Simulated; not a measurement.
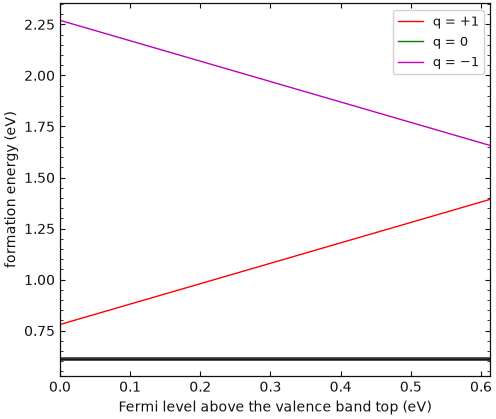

Formation energy of each charge state against the Fermi level for substitution (removed Cd, added Hg) in CdTe. The thick line follows the lowest charge state; the axis spans the host's computed gap.

Of the charges run, 0 is the lowest at every Fermi level in the gap, so no transition level between them lies inside it. Of the charges run, the lowest is 0 at the valence band top, 0 at mid-gap and 0 at the conduction band bottom, 0.61 eV higher. With the Fermi level at mid-gap the formation energy is 0.6 eV against the elements' standard states.

Calculation: charge states of a point defect in a periodic supercell, each relaxed, energies over the elements' standard states with the Fermi level at the host's valence band top, point-charge and potential alignment terms added, no band filling term, levels over that top; plane waves with PAW datasets; energies extrapolated to zero smearing. Level: PBE, allowed, no spin-orbit coupling.

```json
{"setting": "host atoms in supercell", "value": "36"}
{"setting": "wave cutoff", "value": "420 eV"}
{"setting": "k mesh", "value": "2×2×2"}
{"setting": "occupations", "value": "Gaussian"}
{"setting": "smearing width", "value": "0.01 eV"}
{"setting": "k shift", "value": "(0.5, 0.5, 0.5) (mesh steps)"}
{"setting": "start displacement", "value": "0.05 Å"}
{"setting": "defect kind", "value": "substitution"}
{"setting": "removed element", "value": "Cd"}
{"setting": "added element", "value": "Hg"}
{"setting": "defect place", "value": "(0.3333, 0.6667, 0.0002) (fraction of the host cell vector)"}
{"setting": "host gap", "value": "0.613 eV"}
{"setting": "static dielectric xx yy zz", "value": "(11.86, 11.86, 12.45)"}
```

The given structure:
```
CELL_PARAMETERS angstrom
4.67670 0.00000 0.00000
-2.33840 4.05020 0.00000
0.00000 0.00000 7.66550
ATOMIC_POSITIONS crystal
Cd 0.33333 0.66667 0.00020
Cd 0.66667 0.33333 0.50020
Te 0.33333 0.66667 0.37480
Te 0.66667 0.33333 0.87480
```

Keep in mind: a crossing between the sampled k points may be missed; bands overlap; charged cell in a neutralising background; coarse k mesh; random start near the defect, other minima possible; small supercell; starting moments lost.

Wall time of the runs with 36 atoms in the input: PBE single point, 63 s on 4 threads of Arm Neoverse V2; PBE relaxation (3 runs), 3 to 6.7 min each on 4 threads of Intel Xeon 6975P-C (Granite Rapids). Launch command: `dft run input.yaml --threads 4 --pin off --max-ram 10240MiB --backend cpu --events-out ev --progress --plain --runs-dir out`. This isn't a like-for-like benchmark. The machines were shared, so the times are rough. The program was a development build.
